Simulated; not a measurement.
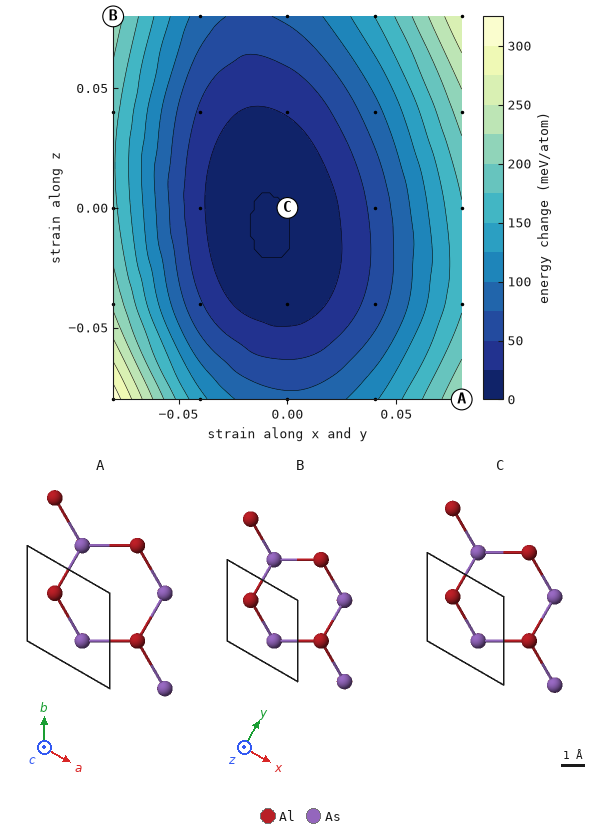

A scan of crystalline AlAs (P6_3mc): the cell is strained equally along x and y and separately along z, with the atoms kept at their fractional coordinates. x, y and z are the Cartesian axes of the input. The map is interpolated between the computed points (dots). The lettered frames are marked on it. The picture is a ball-and-stick view of the cell of the calculation, repeated 2 × 2 × 1 with one cell outlined, seen along the c axis.

These are results of an electronic-structure code, DFT LDA, scalar-relativistic, plane waves, PAW, not measurements. Settings: plane-wave cutoff 420 eV; k-point mesh 12 × 12 × 4; occupations gaussian; smearing width 0.05 eV; no spin polarisation. Energies (free energies at the smearing named) are counted from the cell as listed in its source, which wasn't relaxed.

> Where is the lowest point of the map, and what else does it tell?

In pairs of (strain along x and y; strain along z): the lowest computed point lies at (0.000, 0.000) (0 meV/atom), the highest at (−0.080, −0.080) (317 meV/atom). The valley is tilted: raising the in-plane strain is made harder by raising the strain along z. Over the ranges scanned the energy rises more along the first axis, the in-plane strain. The pressure runs from −11.0 GPa at (0.080, 0.080) to 27.5 GPa at (−0.080, −0.080). The frames lie at A (0.080, −0.080): 225 meV/atom, B (−0.080, 0.080): 214 meV/atom, C (0.000, 0.000): 0 meV/atom.

Time and hardware: 25 of the runs behind this (LDA single point; inputs of 4 atoms) needed 14 to 33 s of wall time each (median 16 s), on one thread of Intel Xeon at 2.5 GHz (Skylake/Cascade Lake). Launch command: `dft run input.yaml --threads 1 --pin off --max-ram 2560MiB --backend cpu --events-out ev --progress --plain --runs-dir out`. The hosts were shared, and the program was a development build.
